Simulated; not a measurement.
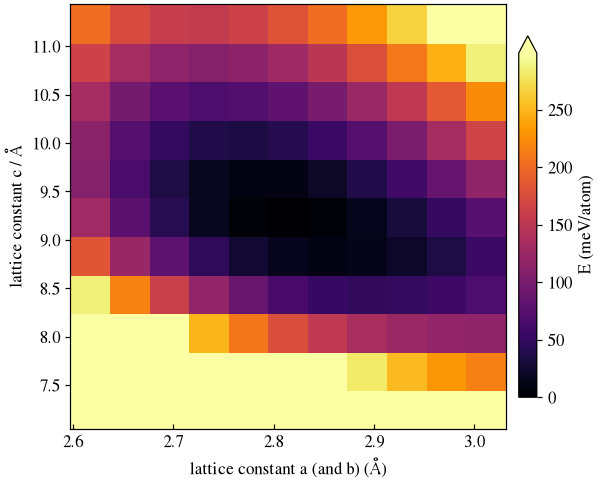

Energy landscape of Al (P6_3/mmc, No. 194; 4 atoms in the cell). 
- The energy is mapped over the lattice constants a and c of the conventional cell.
- The first coordinate is: lattice constant a (and b); the second: lattice constant c.
- Nothing is relaxed (symmetry fixes all fractional coordinates).
- The grid has 11 × 11 points.
- All energies are given in meV/atom relative to the lowest grid point.
- Theory: DFT PBE+D3(BJ), scalar-relativistic, plane waves, PAW. Settings: cutoff 420 eV, k-mesh 18×18×4 in the order of the run's cell vectors, gaussian smearing 0.15 eV, no spin polarisation.

The picture shows one coloured cell a grid point, one colour for all values above the top of the scale. 

**Where are the wells?**

The lowest grid point is at lattice constant a (and b) = 2.814 Å, lattice constant c = 9.241 Å. It is the only kind of minimum in the scanned range. The highest grid point, lattice constant a (and b) = 2.617 Å, lattice constant c = 7.245 Å, lies 1098 meV/atom above the lowest. Round the minimum the valley is somewhat tilted: raising lattice constant a (and b) shifts the best value of lattice constant c downwards (coupling k₁₂/√(k₁₁k₂₂) about 0.5).

The input of one point:

```yaml
crystal:
  lattice:
    - [2.8144222649, 0.0, 0.0]
    - [-1.4072111325, 2.4373611784, 0.0]
    - [0.0, 0.0, 9.2410470711]
  atoms:
    - { symbol: Al, position: [0.0, 0.0, 0.0] }
    - { symbol: Al, position: [0.3333333333, 0.6666666667, 0.25] }
    - { symbol: Al, position: [0.0, 0.0, 0.5] }
    - { symbol: Al, position: [0.6666666667, 0.3333333333, 0.75] }
basis:
  ecutwfc: 420
kpoints:
  mp_grid: { grid: [18, 18, 4] }
hamiltonian:
  xc: pbe
  pseudopotentials: { kind: paw, paw: { folder: soft_1 } }
  dispersion: d3bj
scf:
  occupations: { method: gaussian, width: 0.15 }
output:
  forces: true
  stress: true
  eigenvalues: true
```

Time for the 121 points that were run: 5.9 min on 2 threads of Arm Neoverse V1, on a shared host.
